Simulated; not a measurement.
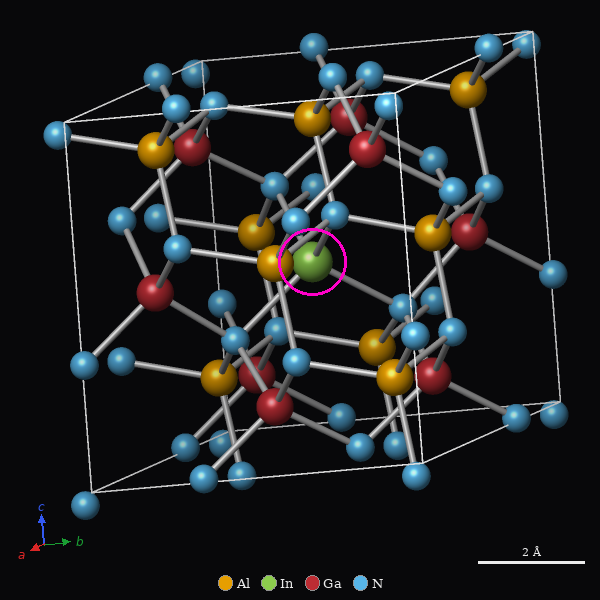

The crystal in a ball-and-stick representation, seen slightly off an axis. One supercell is framed, with atoms on its boundary repeated. The host is AlGaN$_{2}$, in a cell of 36 sites, and the cell is neutral. A ring marks the defect's site.

> What defect is present?

Indium on a gallium site (a substitutional impurity). It is bonded to four N in a tetrahedral arrangement at about 2.1 Å.

The atoms were relaxed in the host's cell with DFT PBE, scalar-relativistic, plane waves, PAW.

A run of the PBE relaxation behind this (36 atoms in its input) took 31 s on 4 threads of Arm Neoverse V1, with a peak memory of 0.92 GiB. The machine was shared with other jobs. The program was a development build.
